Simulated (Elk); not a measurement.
**PtTe2: 7 runs along one coordinate**

System: PtTe2 (P-3m1, 3 atoms in the cell).
Method: Kohn-Sham DFT of a periodic cell, PBEsol, APW+lo converged, no spin polarisation (Elk 11.2.3 (patched build)).

The 7 runs differ only in the geometry, by an even scaling of the cell at fixed fractional positions. The structure derives from an entry of the Crystallography Open Database.

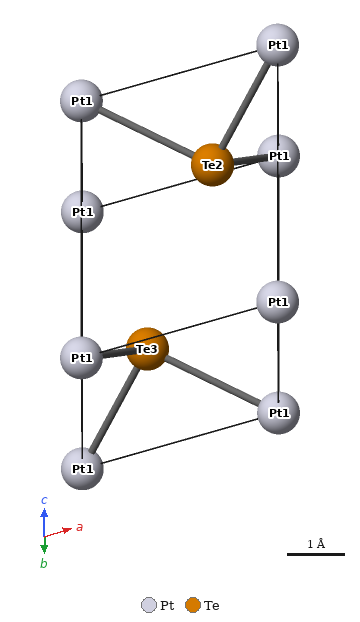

Figure 1. The structure of run 4 (ball-and-stick view of the cell of the calculation, seen at an oblique angle; atoms are numbered from 1 in the order of the input). An atom can appear more than once, as a periodic image.

## Input file (elk.in) of run 4
```
tasks
  0

xctype
  22

rgkmax
  10.0

gmaxvr
  20.0

lmaxapw
  10

lmaxo
  10

nrmtscf
  1.5

nxlo
  2

lorbcnd
  .true.

nempty
  8

epspot
  1e-06

epsengy
  1e-05

maxscl
  120

stype
  3

swidth
  0.001837466

tforce
  .true.

sppath
  './'

avec
  7.57780175975 0.00000000000 0.00000000000
  -3.78890087987 6.56256882883 0.00000000000
  0.00000000000 0.00000000000 9.82846557418

atoms
  2
  'Pt.in'
  1
  0.0000000000 0.0000000000 0.0000000000   0.000 0.000 0.000
  'Te.in'
  2
  0.6666666667 0.3333333333 0.7500000000   0.000 0.000 0.000
  0.3333333333 0.6666666667 0.2500000000   0.000 0.000 0.000

ngridk
  8 8 5
```

## Species file Pt.in of run 4
```
 'Pt'                                       : spsymb
 'platinum'                                 : spname
  -78.0000                                  : spzn
   355605.4401                              : spmass
  0.226455E-06    2.4400    42.0382    700    : rminsp, rmt, rmaxsp, nrmt
  22                                        : nstsp
   1   0   1   2.00000  T                   : nsp, lsp, ksp, occsp, spcore
   2   0   1   2.00000  T
   2   1   1   2.00000  T
   2   1   2   4.00000  T
   3   0   1   2.00000  T
   3   1   1   2.00000  T
   3   1   2   4.00000  T
   3   2   2   4.00000  T
   3   2   3   6.00000  T
   4   0   1   2.00000  T
   4   1   1   2.00000  T
   4   1   2   4.00000  T
   4   2   2   4.00000  T
   4   2   3   6.00000  T
   4   3   3   6.00000  F
   4   3   4   8.00000  F
   5   0   1   2.00000  T
   5   1   1   2.00000  F
   5   1   2   4.00000  F
   5   2   2   4.00000  F
   5   2   3   5.00000  F
   6   0   1   1.00000  F
   1                                        : apword
    0.1500   0  F                           : apwe0, apwdm, apwve
   0                                        : nlx
   7                                        : nlorb
   0   2                                    : lorbl, lorbord
    0.1500   0  F                           : lorbe0, lorbdm, lorbve
    0.1500   1  F
   1   2                                    : lorbl, lorbord
    0.1500   0  F                           : lorbe0, lorbdm, lorbve
    0.1500   1  F
   2   2                                    : lorbl, lorbord
    0.1500   0  F                           : lorbe0, lorbdm, lorbve
    0.1500   1  F
   3   2                                    : lorbl, lorbord
    0.1500   0  F                           : lorbe0, lorbdm, lorbve
    0.1500   1  F
   3   2                                    : lorbl, lorbord
    0.1500   0  F                           : lorbe0, lorbdm, lorbve
   -2.5235   0  T
   1   2                                    : lorbl, lorbord
    0.1500   0  F                           : lorbe0, lorbdm, lorbve
   -1.9151   0  T
   2   2                                    : lorbl, lorbord
    0.1500   0  F                           : lorbe0, lorbdm, lorbve
   -0.2143   0  T
```

## Species file Te.in of run 4
```
 'Te'                                       : spsymb
 'tellurium'                                : spname
  -52.0000                                  : spzn
   232600.5708                              : spmass
  0.277350E-06    2.2600    40.9670    600    : rminsp, rmt, rmaxsp, nrmt
  17                                        : nstsp
   1   0   1   2.00000  T                   : nsp, lsp, ksp, occsp, spcore
   2   0   1   2.00000  T
   2   1   1   2.00000  T
   2   1   2   4.00000  T
   3   0   1   2.00000  T
   3   1   1   2.00000  T
   3   1   2   4.00000  T
   3   2   2   4.00000  T
   3   2   3   6.00000  T
   4   0   1   2.00000  T
   4   1   1   2.00000  T
   4   1   2   4.00000  T
   4   2   2   4.00000  F
   4   2   3   6.00000  F
   5   0   1   2.00000  F
   5   1   1   2.00000  F
   5   1   2   2.00000  F
   1                                        : apword
    0.1500   0  F                           : apwe0, apwdm, apwve
   0                                        : nlx
   5                                        : nlorb
   0   2                                    : lorbl, lorbord
    0.1500   0  F                           : lorbe0, lorbdm, lorbve
    0.1500   1  F
   1   2                                    : lorbl, lorbord
    0.1500   0  F                           : lorbe0, lorbdm, lorbve
    0.1500   1  F
   2   2                                    : lorbl, lorbord
    0.1500   0  F                           : lorbe0, lorbdm, lorbve
    0.1500   1  F
   2   2                                    : lorbl, lorbord
    0.1500   0  F                           : lorbe0, lorbdm, lorbve
   -1.5022   0  T
   0   2                                    : lorbl, lorbord
    0.1500   0  F                           : lorbe0, lorbdm, lorbve
   -0.5594   0  T
```

Command:
```bash
OMP_NUM_THREADS=8 elk
```

Run 6 differs from it as follows:
```diff
-  7.57780175975 0.00000000000 0.00000000000
-  -3.78890087987 6.56256882883 0.00000000000
-  0.00000000000 0.00000000000 9.82846557418
+  7.67752111314 0.00000000000 0.00000000000
+  -3.83876055666 6.64892832213 0.00000000000
+  0.00000000000 0.00000000000 9.95780232166
```

## Results, with one run withheld

| run | volume per atom (Å³) | free energy per atom, from the lowest run given (meV) |
| --- | --- | --- |
| 1 | 22.694 | 84.28 |
| 2 | 23.177 | 49.87 |
| 3 | 23.660 | 25.06 |
| 4 | 24.143 | 8.69 |
| 5 | 24.626 | 0.00 |
| 6 | 25.108 | ? |
| 7 | 25.591 | 2.02 |

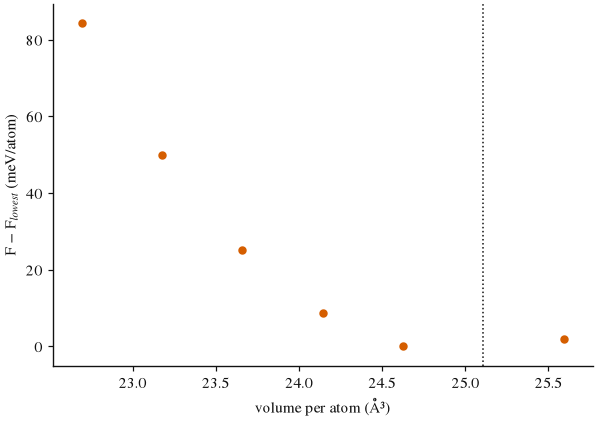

Figure 2. Free energy per atom of the runs given; the dotted line marks run 6.

Fit the runs given and predict run 6.

A cubic polynomial in V^(−2/3) (the Birch–Murnaghan form), fitted to the 6 runs given, misses them by at most 0.03 meV per atom. With x = V^(−2/3) − 0.12035 Å⁻², it reads F = 14.237 + 9552.7 x + 1.4155e+06 x² + 5.7109e+06 x³ (meV per atom). At run 6 it gives −2.00 meV per atom, and the run itself gives −2.00. The fit has its minimum at 25.018 Å³ per atom, where V d²F/dV² gives 106 GPa. Cell shape and fractional positions are held, so this is the stiffness under even scaling; the relaxed bulk modulus wasn't computed and can be far lower in a crystal of layers, chains or molecules like this one.

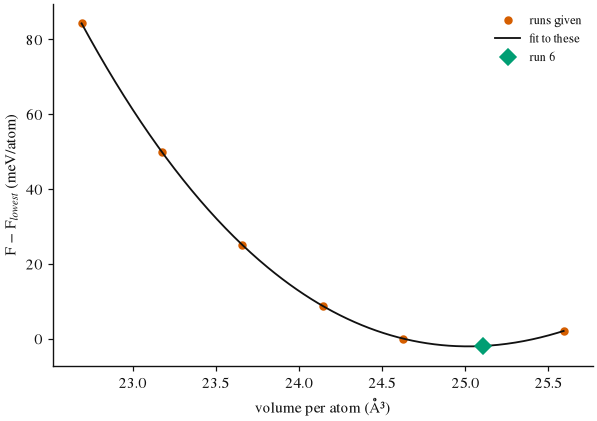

Figure 3. The fit and the withheld run.

## End of the output (run 6)
```
[...]
   atom 2                    :    48.85026032     (  0.2662331470E-02)
 total in muffin-tins        :    174.0612899
 total calculated charge     :    181.9936516
 total charge                :    182.0000000
 error                       :   0.6348429817E-02

┌──────────────────────────────┐
│ Self-consistent loop stopped │
└──────────────────────────────┘

Warning : core states of species 1 leak from the muffin-tin :   0.1027290969E-02

Warning : core states of species 2 leak from the muffin-tin :   0.2662331470E-02

Wrote STATE.OUT

Warning : forces can be off the total's slope at a low rgkmax or by a GGA

Forces :
 species :    1 (Pt)
  atom :    1
   Hellmann-Feynman          :     0.00000000    0.00000000    0.00000000
   IBS                       :    -0.00000000    0.00000000   -0.00000000
   total force               :    -0.00000000    0.00000000    0.00000000
   total magnitude           :     0.00000000
 species :    2 (Te)
  atom :    1
   Hellmann-Feynman          :    -0.00000000    0.00000000   -0.40081432
   IBS                       :     0.00000000    0.00000000    0.39457289
   total force               :     0.00000000    0.00000000   -0.00624142
   total magnitude           :     0.00624142
  atom :    2
   Hellmann-Feynman          :    -0.00000000    0.00000000    0.40081432
   IBS                       :     0.00000000    0.00000000   -0.39457289
   total force               :     0.00000000    0.00000000    0.00624142
   total magnitude           :     0.00624142
```

The program warns: core states of species 1 leak from the muffin-tin; core states of species 2 leak from the muffin-tin; forces can be off the total's slope: 2 to 8 per cent in diamond at rgkmax 7 and under, 4e-4 Ha/bohr in iron by PBE: check them with a larger rgkmax. Spin–orbit coupling is left out, which matters for Pt.

Run times: 7 timed runs behind this (PBEsol equation of state; inputs of 3 atoms) took 55 to 65 s of wall time each (median 59 s), on 8 threads of Intel Xeon 6975P-C (Granite Rapids). The hosts were shared with other jobs.
